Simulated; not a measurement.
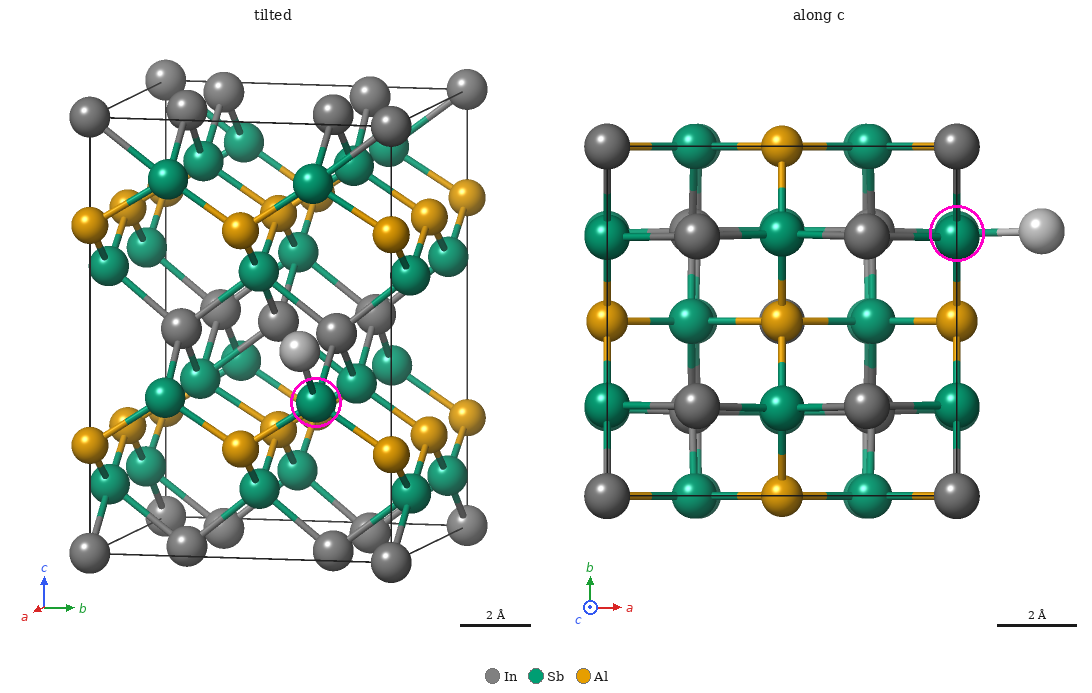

The image is a ball-and-stick drawing of a crystal, viewed slightly off an axis and along the c axis. One drawn cell (a repeat of the simulation cell) is outlined, and atoms on its boundary appear in each equivalent place. The neighbours of the ringed atom that lie outside the box are added in fainter colours.

A stick is drawn for Al–Sb up to 3.35 Å, In–Sb up to 3.57 Å (cut-off distances).

The composition is Al4In5Sb8.

### Describe the environment of the In atoms.

Four Sb in a tetrahedral arrangement at about 2.8 to 2.9 Å.

### What is the environment of the ringed atom?

It is an antimony atom, bonded to two In and two Al in a tetrahedral arrangement (about 2.8 Å to In, 2.7 Å to Al).

### What is the coordination of Al?

Each Al has four Sb in a distorted tetrahedral arrangement at about 2.6 to 2.7 Å.

### Describe the bonded network.

The bonds build a three-dimensional framework.

The cell started as a structure listed in the Materials Project, repeated into a supercell with a point defect put in. The cell was then strained or its atoms displaced on purpose. The atoms were relaxed in a fixed cell with DFT PBEsol, scalar-relativistic, plane waves, PAW.

Timing: a run of the PBEsol relaxation behind this (17 atoms in its input) took 2.5 min on 4 threads of Intel Xeon Platinum 8559C (Emerald Rapids), with a peak memory of 2.3 GiB. The command was `dft run input.yaml --threads 4 --pin off --max-ram 8192MiB --backend cpu --events-out ev --progress --plain --runs-dir out`. The host was shared, and the program was a development build.
